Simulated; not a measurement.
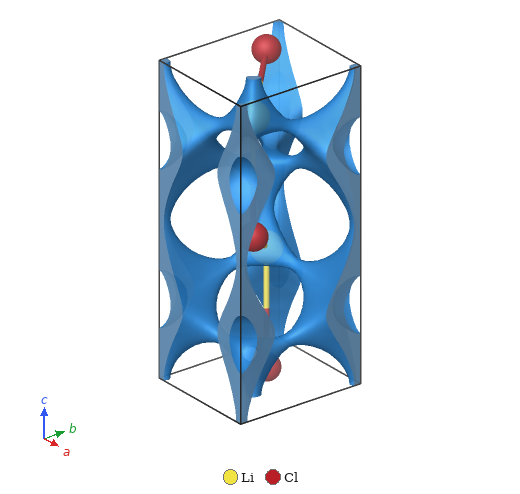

Bond-valence mismatch map for Li+ in LiCl in space group P6_3mc: the blue surface encloses the points where |V − 1| < 0.25 v.u. (1×1×1 cells, view slightly off an axis). Pale faces close the region where the drawn box cuts it.

At each point the valence sum V of a Li+ ion is computed from the anions within 5 Å (s = exp((R0 − d)/b), R0 fitted to published crystal structures with b = 0.37 Å; R0: Li+–Cl 1.904 Å). The other Li+ ions are ignored. This is an empirical screen for pathways, not an energy calculation.

Source of the atomic positions: the input geometry of an electronic-structure calculation (not necessarily at equilibrium).

```
Li Cl
1.0
     3.92488    0.00000    0.00000
    -1.96244    3.39905    0.00000
     0.00000    0.00000    6.35716
Li Cl
2 2
Direct
  0.66667 0.33333 0.87602
  0.33333 0.66667 0.37602
  0.66667 0.33333 0.49898
  0.33333 0.66667 0.99898
```

What pathways for Li+ does the map suggest at this level (counting the regions that come within 0.6 Å of a Li site)?

Answer. The regions form a three-dimensional network.

At which mismatch do paths open?

Answer. From a mismatch of about 0.20 v.u. the regions form a three-dimensional network. These are grid estimates, good to about 0.1 v.u.

What is the valence sum at the Li sites themselves?

Answer. 1.07 v.u., against the formal 1.

Cost: the LDA single point behind this (4 atoms in its input) took 9.6 s of wall time on one thread (processor not recorded). The command was `dft run input.yaml --threads 1 --pin off --max-ram 1228MiB --backend cpu --events-out ev --progress --plain --runs-dir out`. The program was a development build.
